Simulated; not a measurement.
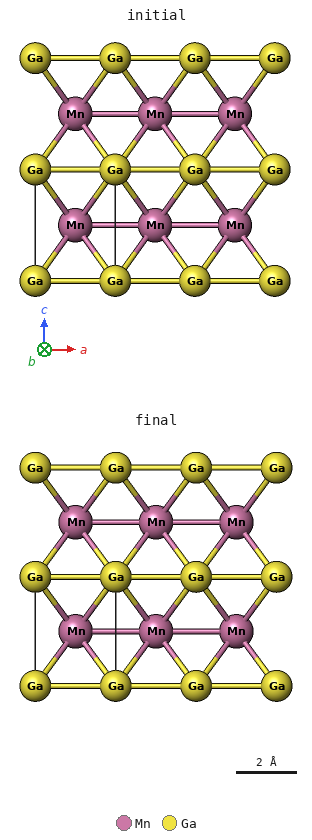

The structure of solid MnGa (set up in P4/mmm) before (top) and after (bottom) a relaxation, at one scale.

The picture is a ball-and-stick view of the cell of the calculation, repeated 3 × 1 × 2 with one cell outlined, seen along the b axis.

The calculation used an electronic-structure code, DFT PBE, scalar-relativistic, plane waves, PAW.

Input file:
```yaml
crystal:
  lattice:
    - [2.68382886, 0.0, 0.0]
    - [0.0, 2.68382886, 0.0]
    - [0.0, 0.0, 3.74805996]
  atoms:
    - { symbol: Mn, position: [0.5, 0.5, 0.5], spin: 2.84 }
    - { symbol: Ga, position: [0.0, 0.0, 0.0] }
basis:
  ecutwfc: 420
kpoints:
  mp_grid: { grid: [16, 16, 12] }
hamiltonian:
  xc: pbe
scf:
  occupations: { method: gaussian, width: 0.1 }
output:
  forces: true
  stress: true
  eigenvalues: true
  populations: true
  write_density: true
  write_potential: true
  elf: true
  volumetric_format: npy
magnetization:
  spin_polarized: true
relax:
  adjacent_minimum: "off"
  f_tol: 0.005
  max_steps: 80
  cell: { stress_tol: 0.05 }
```

Run as
```bash
dft run input.yaml --threads 1 --pin off --max-ram 1331MiB --backend cpu --events-out ev --progress --plain --runs-dir out
```

### What changed between the two?

The energy falls by 2.6 meV per atom in 3 accepted moves (4 points after the start). All forces vanish by symmetry, so only the cell relaxes. The pressure goes from −0.35 to −0.01 GPa. At 1 point the geometry stayed and the basis and grid were re-selected for the new cell (energy shift of less than 0.05 meV per atom at most each time). No atom moves by more than 0.005 Å relative to the cell. The volume changes by −0.5 %, with a = b 2.684 → 2.705 Å (+0.8 %), c 3.748 → 3.671 Å (−2.0 %). Some distances before and after: Ga2–Ga2 2.684 → 2.705 Å, Mn1–Mn1 2.684 → 2.705 Å, Mn1–Ga2 2.667 → 2.651 Å. The space group stays P4/mmm (No. 123).

A run of the PBE cell relaxation behind this (2 atoms in its input) needed 2.1 min (wall time) on one thread (processor not recorded). The program was a development build.
